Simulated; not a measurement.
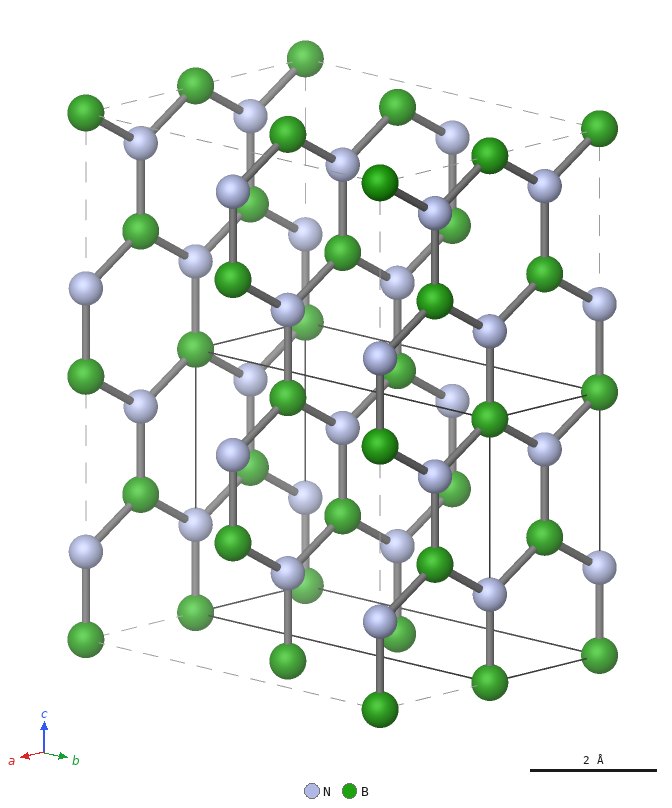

The figure gives a ball-and-stick picture of the atoms, viewed from a general direction. The solid box is one drawn cell (a repeat of the simulation cell), and 2×1×2 cells are shown.

BN, a = 2.50 Å, b = 6.59 Å, c = 4.33 Å, α = 90.00°, β = 90.00°, γ = 89.80°.

Level of theory and settings: unnamed code, DFT, HSE06, plane waves, PAW, a basis cut at 420 eV, k-points about 0.38 Å⁻¹ apart, no spin polarisation.

### Does it come out as a metal, or with a gap?

An insulator at this level, with a gap of 4.68 eV, indirect; the smallest direct gap is 5.92 eV.

### State the hydrostatic pressure.

The computed pressure is -0.4 GPa (stretched: it would shrink). The stress isn't hydrostatic: its largest component is 3.1 GPa in size.

It goes back to a structure listed in the Materials Project. The cell was then strained or its atoms displaced on purpose. It was run through an electronic-structure code as a DFT input.

The HSE06 single point behind this (2 atoms in its input) needed 37 s of wall time on 4 threads of Arm Neoverse V1, with a peak memory of 1.3 GiB. The host was shared with other jobs. The program was a development build.
